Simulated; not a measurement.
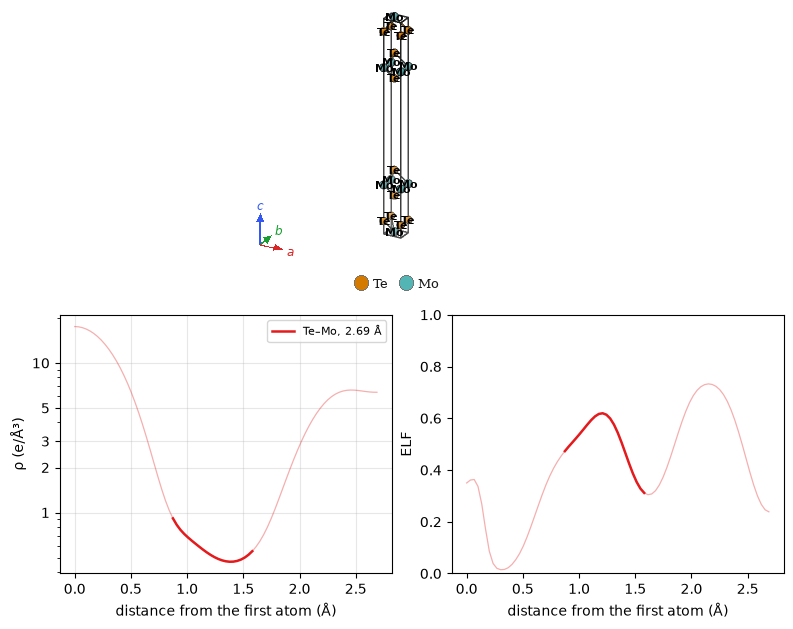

Figure. Te2Mo. Valence pseudo-density and ELF along straight lines between neighbouring atoms. Thin, pale parts lie inside the atomic spheres. The structure is drawn too.

Space group P-6m2; a structure from a database of computed crystals, not necessarily the ambient phase; computed without spin polarisation.

Theory: DFT LDA, scalar-relativistic, plane waves, PAW.

The density is the valence pseudo-density of a PAW calculation; it isn't the true density close to the nuclei.

```
CELL_PARAMETERS angstrom
3.47100 0.00000 0.00000
-1.73550 3.00597 0.00000
0.00000 0.00000 30.20654
ATOMIC_POSITIONS crystal
Te 0.00000 0.00000 0.94052
Te 0.33333 0.66667 0.71289
Te 0.33333 0.66667 0.16825
Te 0.33333 0.66667 0.83175
Te 0.33333 0.66667 0.28711
Te 0.00000 0.00000 0.05948
Mo 0.00000 0.00000 0.77222
Mo 0.00000 0.00000 0.22778
Mo 0.33333 0.66667 0.00000
```

Question: What can be read from the curves?

Answer: Te–Mo (2.69 Å): ρ is about 0.47 e/Å³ halfway; the ELF is about 0.55 at the midpoint.

A run of the LDA single point behind this (9 atoms in its input) took 45 s (wall time) on 2 threads of Arm Neoverse V1, with a peak memory of 0.75 GiB. The host was shared, so the time is rough. The program was a development build.
